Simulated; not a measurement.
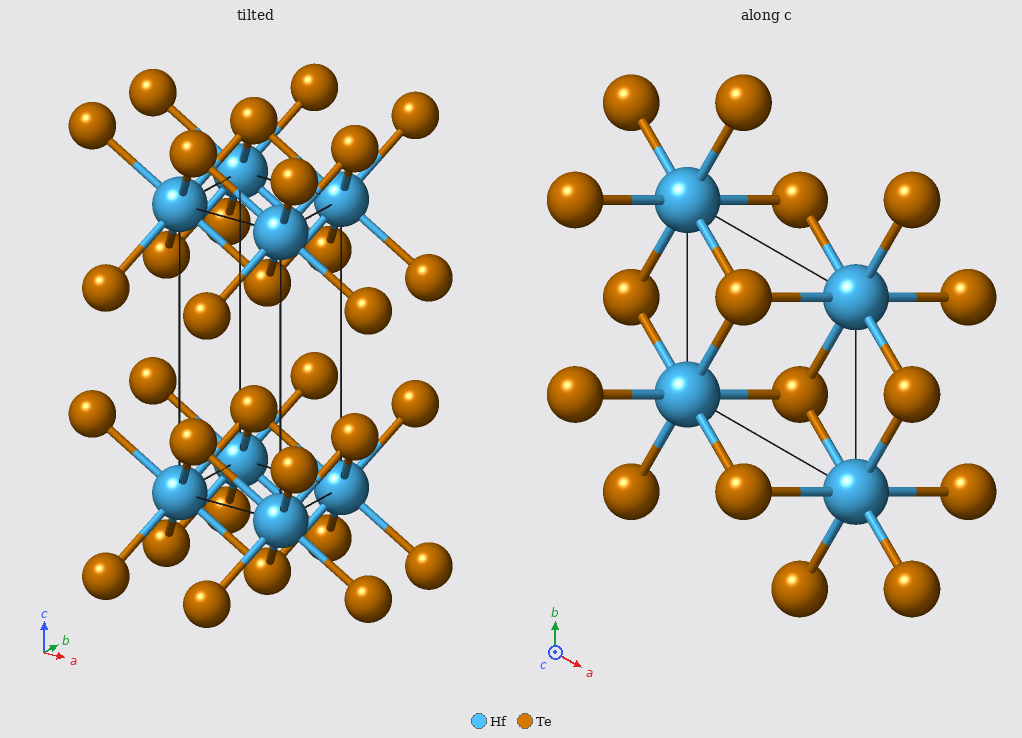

This ball-and-stick model is shown slightly off an axis and along the c axis. One conventional unit cell is framed, with atoms on its boundary repeated. Some atoms of the next cells are drawn as well. Cell: a = 3.98 Å, b = 3.98 Å, c = 7.20 Å, α = 90.00°, β = 90.00°, γ = 120.00°.

Provenance: a structure listed in the Materials Project. Earlier steps of the study, as a rule a relaxation of our own, may have changed the cell and positions, so they can lie some per cent off the listed ones. It was the input of a calculation with the program.

> Summary of the structure:

Its composition is HfTe$_{2}$. The symmetry is that of P-3m1 (No. 164), on a primitive hexagonal lattice. The structure is of the kind named cadmium iodide (CdI₂, 1T) type. Atoms per cell: 3 (1 Hf, 2 Te). Hf is coordinated by six Te in an octahedral arrangement at about 2.9 Å. Te is linked to three Hf in a trigonal pyramidal arrangement at about 2.9 Å. The contacts within bonding distance build HfTe2 layers parallel to (001).

Setup: DFT PBE, scalar-relativistic, plane waves, PAW; an energy cutoff of 420 eV, a 12×12×8 mesh of k-points, Gaussian smearing of 0.1 eV, no spin polarisation.

> Does it come out as a metal, or with a gap?

No gap: in this calculation bands cross the Fermi level.

> What net charge does each kind of atom have (Bader)?

Hf +1.69 e; Te -0.85 e.

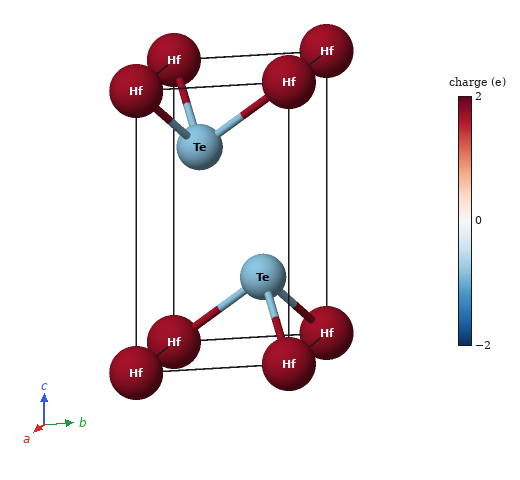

The atoms coloured by those charges. The run's cell of 3 atoms is drawn.

> Is this an equilibrium geometry for the method given?

Yes. All forces vanish to within 0.01 eV/Å. The pressure is 0.0 GPa, close to zero.

Cost: the PBE single point behind this (3 atoms in its input) took 45 s of wall time on one thread of AMD EPYC 9R45 (Zen 5), with a peak memory of 0.8 GiB. The command was `dft run input.yaml --threads 1 --pin off --max-ram 2560MiB --backend cpu --events-out ev --progress --plain --runs-dir out`. The host was shared with other jobs. The program was a development build.
